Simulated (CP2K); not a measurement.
## Energy of TaSe$_{2}$ along an even scaling of the cell

System: TaSe$_{2}$ (P-3m1, 3 atoms in the cell).
Method: Kohn-Sham DFT of a periodic cell, PBEsol, GTH-PBE with UZH-TZVP basis, no spin polarisation (CP2K 2026.2).

The 6 runs differ only in the geometry, by an even scaling of the cell at fixed fractional positions. The structure derives from a Materials Project entry.

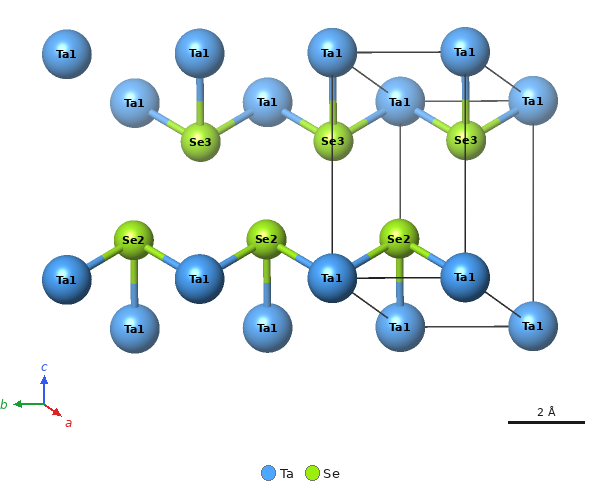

Figure 1. The structure of run 4 (ball-and-stick view of the cell of the calculation, repeated 1 × 3 × 1, seen at an oblique angle; atoms are numbered from 1 in the order of the input).

### Input of run 4
```
&GLOBAL
  PROJECT tase2_eos
  RUN_TYPE ENERGY_FORCE
  PRINT_LEVEL LOW
&END GLOBAL
&FORCE_EVAL
  METHOD QS
  STRESS_TENSOR ANALYTICAL
  &DFT
    BASIS_SET_FILE_NAME BASIS_MOLOPT_UZH
    POTENTIAL_FILE_NAME POTENTIAL_UZH
    WFN_RESTART_FILE_NAME previous-RESTART.kp
    &MGRID
      CUTOFF 450
      REL_CUTOFF 60
      NGRIDS 5
    &END MGRID
    &QS
      METHOD GPW
      EPS_DEFAULT 1.0E-10
    &END QS
    &KPOINTS
      SCHEME MONKHORST-PACK 9 9 4
      GAMMA_CENTERED T
      SYMMETRY T
      SYMMETRY_BACKEND SPGLIB
    &END KPOINTS
    &SCF
      SCF_GUESS RESTART
      EPS_SCF 1.0E-6
      MAX_SCF 100
      ADDED_MOS 15
      CHOLESKY OFF
      EPS_EIGVAL 1.0E-7
      &DIAGONALIZATION ON
        ALGORITHM STANDARD
      &END DIAGONALIZATION
      &MIXING ON
        METHOD BROYDEN_MIXING
        ALPHA 0.4
        BETA 1.5
        NBUFFER 8
      &END MIXING
      &SMEAR ON
        METHOD FERMI_DIRAC
        ELECTRONIC_TEMPERATURE 580.23
      &END SMEAR
    &END SCF
    &XC
      &XC_FUNCTIONAL
        &GGA_X_PBE_SOL
        &END GGA_X_PBE_SOL
        &GGA_C_PBE_SOL
        &END GGA_C_PBE_SOL
      &END XC_FUNCTIONAL
    &END XC
    &PRINT
      &KPOINTS ON
      &END KPOINTS
      &MULLIKEN ON
      &END MULLIKEN
      &MO ON
        ENERGIES T
        OCCUPATION_NUMBERS T
        &EACH
          QS_SCF 0
        &END EACH
        ADD_LAST NUMERIC
      &END MO
    &END PRINT
  &END DFT
  &SUBSYS
    &CELL
      ABC 3.5330923803 3.5330923803 6.6433060764
      ALPHA_BETA_GAMMA 90.0000000000 90.0000000000 120.0000000012
      PERIODIC XYZ
    &END CELL
    &COORD
      SCALED
      Ta  0.0000000000 0.0000000000 0.0000000000
      Se  0.3333333333 0.6666666667 0.2466072700
      Se  0.6666666667 0.3333333333 0.7533927300
    &END COORD
    &KIND Ta
      BASIS_SET TZVP-MOLOPT-PBE-GTH-q13
      POTENTIAL GTH-PBE-q13
    &END KIND
    &KIND Se
      BASIS_SET TZVP-MOLOPT-PBE-GTH-q6
      POTENTIAL GTH-PBE-q6
    &END KIND
    &PRINT
      &ATOMIC_COORDINATES ON
      &END ATOMIC_COORDINATES
      &CELL ON
      &END CELL
      &SYMMETRY ON
      &END SYMMETRY
    &END PRINT
  &END SUBSYS
  &PRINT
    &FORCES ON
    &END FORCES
    &STRESS_TENSOR ON
    &END STRESS_TENSOR
  &END PRINT
&END FORCE_EVAL
```

Command:
```bash
OMP_NUM_THREADS=1 cp2k.psmp -i tase2_eos.inp -o tase2_eos.out
```

Run 2 has the same physical settings and fractional positions; its lattice vectors (Å) are:
```
   3.462411    0.000000    0.000000
  -1.731206    2.998536    0.000000
   0.000000    0.000000    6.510404
```

### Results, with one run withheld

```tsv
run	volume per atom (Å³)	free energy per atom, from the lowest run given (meV)	pressure (GPa)
1	22.061	18.51	5.73
2	22.531	?	?
3	23.000	0.00	0.76
4	23.939	7.75	−3.27
5	24.408	19.88	−4.99
6	24.878	36.80	−6.53
```

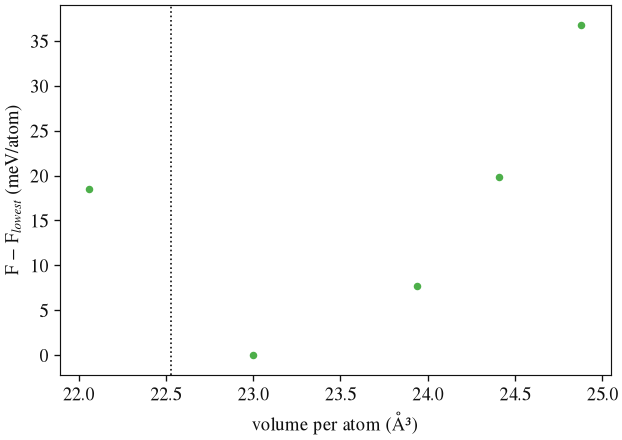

Figure 2. Free energy per atom of the runs given; the dotted line marks run 2.

Fit the runs given and predict run 2.

A cubic polynomial in V^(−2/3) (the Birch–Murnaghan form), fitted to the 5 runs given, misses them by at most 0.01 meV per atom. With x = V^(−2/3) − 0.12147 Å⁻², it reads F = 2.5167 − 3633.9 x + 1.136e+06 x² + 9.0075e+05 x³ (meV per atom). At run 2 it gives 5.60 meV per atom, and the run itself gives 5.62. The slope of the fit gives a pressure −dF/dV of 3.11 GPa there, and the run prints 3.12 GPa. The fit has its minimum at 23.163 Å³ per atom, where V d²F/dV² gives 106 GPa. Cell shape and fractional positions are held, so this is the stiffness under even scaling; the relaxed bulk modulus wasn't computed and can be far lower in a crystal of layers, chains or molecules like this one.

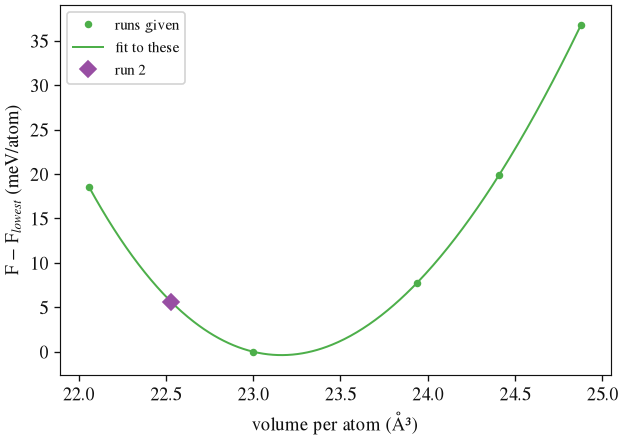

Figure 3. The fit and the withheld run.

### Some lines of the output (run 2)
```
[...]
 CELL| Volume [angstrom^3]:                                            67.592100
 CELL_REF| Volume [angstrom^3]:                                        67.592100
                        Smear method:                                FERMI_DIRAC
  Step     Update method      Time    Convergence         Total energy    Change
  Fermi energy:                                                 0.25753122981748
  Total energy:                                               -77.00354310144179
  Total energy (extrapolated to T->0):                        -77.00324989998103
 MO| E(Fermi):            0.257531 a.u.          7.007781 eV
```

Notes: Spin–orbit coupling is left out, which matters for Ta.

Timing: 6 timed runs behind this (PBEsol single point; inputs of 3 atoms) took 27 to 29 s of wall time each (median 28 s), on one thread of Intel Xeon 6975P-C (Granite Rapids). The hosts were shared with other jobs.
